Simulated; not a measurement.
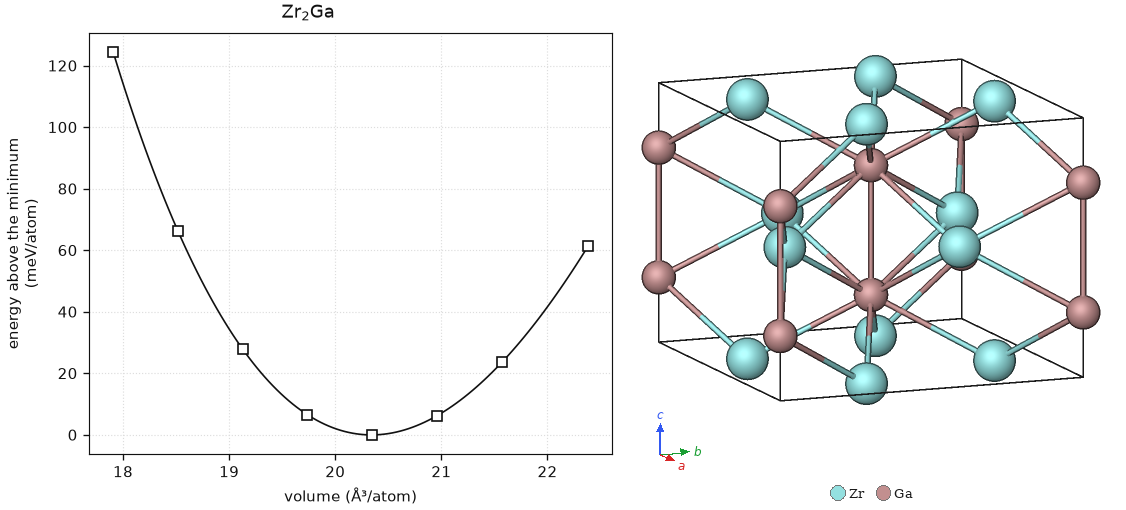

Plotted: energy above the minimum against volume for Zr₂Ga, space group I4/mcm (No. 140). The conventional cell is drawn beside the plot.

Starting cell:
```
CELL_PARAMETERS angstrom
-3.35212 3.35212 2.71624
3.35212 -3.35212 2.71624
3.35212 3.35212 -2.71624
ATOMIC_POSITIONS crystal
Zr 0.15377 0.65377 0.80754
Zr 0.65377 0.84623 0.50000
Zr 0.84623 0.34623 0.19246
Zr 0.34623 0.15377 0.50000
Ga 0.75000 0.75000 0.00000
Ga 0.25000 0.25000 0.00000
```

Method: third-order Birch-Murnaghan fit to density functional energies at scaled volumes of the given relaxed cell, shape and atoms relaxed at each volume (as far as symmetry leaves them free); energies count from the fitted minimum; plane waves with PAW datasets, Γ-centred k mesh. Level: r2SCAN, no spin polarisation.

wave cutoff 500 eV; k mesh 8×8×8; occupations Gaussian; smearing width 0.1 eV.

From this curve and the settings, what does the calculation give for the pressure at the same points?

The pressure falls from 18.13 GPa at volume 17.906 Å³/atom to −8.89 GPa at 22.383 Å³/atom, and changes sign near 20.35 Å³/atom.

| volume (Å³/atom) | pressure (GPa) |
| --- | --- |
| 17.906 | 18.13 |
| 18.516 | 12.58 |
| 19.127 | 7.78 |
| 19.737 | 3.62 |
| 20.348 | 0.02 |
| 20.958 | −3.11 |
| 21.569 | −5.82 |
| 22.383 | −8.89 |

Wall times with 6 atoms in the input, where recorded: r2SCAN fixed-volume relaxation (7 runs), 3 to 3.3 min each; r2SCAN cell relaxation, 3.3 min. They ran on one thread of Arm Neoverse V1. Launch command: `dft run input.yaml --threads 1 --pin off --max-ram 2560MiB --backend cpu --events-out ev --progress --plain --runs-dir out`. This isn't a like-for-like benchmark. The hosts were shared with other jobs. The program was a development build.
